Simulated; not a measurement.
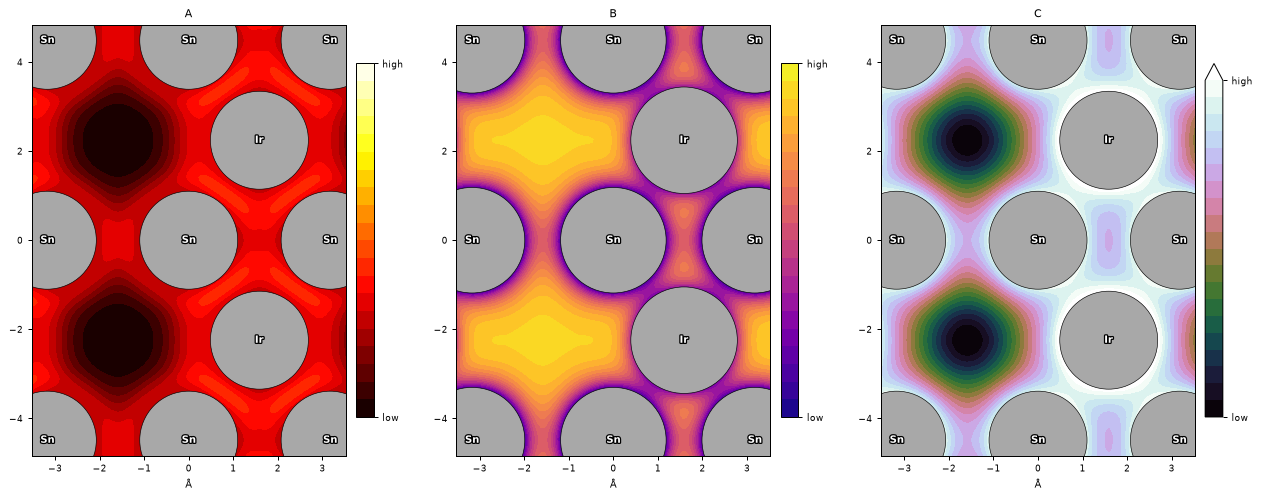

Sn₂Ir: 3 fields on the (101) plane of the conventional cell, with unlabelled colour scales. Grey discs cover the atomic cores.

Space group Fm-3m; computed without spin polarisation.

Computed with an electronic-structure code, DFT PBEsol, scalar-relativistic, plane waves, PAW.

Match the panels to the quantities (electron localisation function, electrostatic potential energy of an electron and valence pseudo-density).

Panel A: electron localisation function. Panel B: electrostatic potential energy of an electron (low next to the atoms, rising into the space between them). Panel C: valence pseudo-density. From the grid: Sn–Ir (2.75 Å): ρ is about 0.4 e/Å³ halfway; the ELF is about 0.40 at the midpoint.

Timing: a run of the PBEsol single point behind this (6 atoms in its input) took 58 s of wall time on one thread of Arm Neoverse N1, with a peak memory of 0.56 GiB. The host was shared, so the time is rough. The program was a development build.
